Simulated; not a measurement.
System: GaN, space group P6_3mc (No. 186).

Starting cell:
```yaml
crystal:
  lattice:
    - [3.21837, 0.00000, 0.00000]
    - [-1.60919, 2.78719, 0.00000]
    - [0.00000, 0.00000, 5.24317]
  atoms:
    - { symbol: Ga, position: [0.66667, 0.33333, 0.49913] }
    - { symbol: Ga, position: [0.33333, 0.66667, 0.99913] }
    - { symbol: N, position: [0.66667, 0.33333, 0.87587] }
    - { symbol: N, position: [0.33333, 0.66667, 0.37587] }
```

Method: energy, stress and cell of a relaxed crystal along a series of strains, atoms and what the cell freedom names relaxed within the symmetry; plane waves with PAW datasets, Γ-centred k mesh; energies extrapolated to zero smearing. Level: PBE, no spin polarisation.

```tsv
setting	value
wave cutoff	420 eV
k mesh	12×12×6
occupations	Gaussian
smearing width	0.02 eV
strain kind	biaxial in the ab plane
cell freedom	length and tilt of c free
```

Describe the result: the energy change, band gap and volume change against strain. The strain takes the values −6, −4, −2, 0, 2, 4, 6 %.

The energy rises on both sides of the starting structure, which is therefore a minimum along this path. The energy change is 120 meV/atom at strain −6 % and 91 meV/atom at 6 %; the lowest computed point is at strain 0 % (0 meV/atom). The band gap stays open and runs from 1.710 eV at strain −6 % to 0.948 eV at 6 %, with its largest value, 1.793 eV, at −4 %. The volume change rises from −9.15 % at strain −6 % to 9.41 % at 6 %.

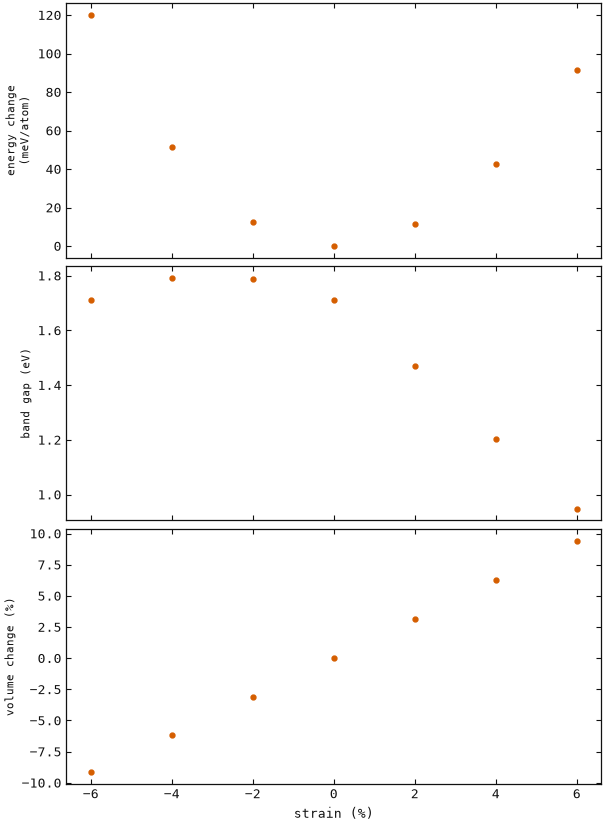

Wall time of the runs with 4 atoms in the input: PBE single point, 3 s on one thread of Intel Xeon 6975P-C (Granite Rapids); PBE cell relaxation (6 runs), 57 to 77 s each on one thread of Arm Neoverse V2. Launch command: `dft run input.yaml --threads 1 --pin off --max-ram 2560MiB --backend cpu --events-out ev --progress --plain --runs-dir out`. This isn't a like-for-like benchmark. The hosts were shared, so the times are rough. The program was a development build.
